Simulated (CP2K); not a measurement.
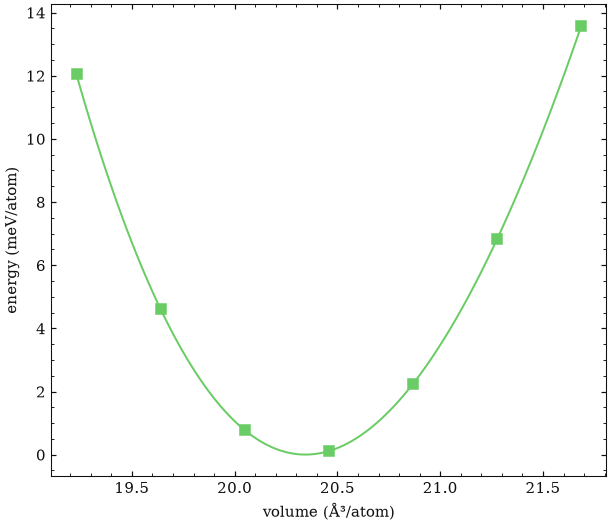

The figure shows the energy against volume.

Computed with CP2K 2026.2: DFT in Gaussian orbitals with a plane-wave density, no spin polarisation; energies at scaled volumes of the given cell, shape and fractions fixed, counted from the fit's minimum, third-order Birch-Murnaghan fit. Level: PBEsol.

For which of these solids was it computed?
A. ZnSe, F-43m (No. 216)
B. BAs, F-43m (No. 216)
C. AgCl, Fm-3m (No. 225)

C, AgCl: energy from 0.11 meV/atom to 13.57 meV/atom, V0 20.34 Å³/atom, B0 56.2 GPa. The others give: ZnSe, energy from 0.00 meV/atom to 18.21 meV/atom, V0 22.74 Å³/atom, B0 64.8 GPa; BAs, energy from 0.05 meV/atom to 37.66 meV/atom, V0 13.86 Å³/atom, B0 133 GPa.

Cost: 3 timed runs behind this (PBEsol equation of state) needed 2 to 4.5 min of wall time each, on 2 threads of Arm Neoverse V1 or Intel Xeon Platinum 8488C (Sapphire Rapids). Shared hosts.
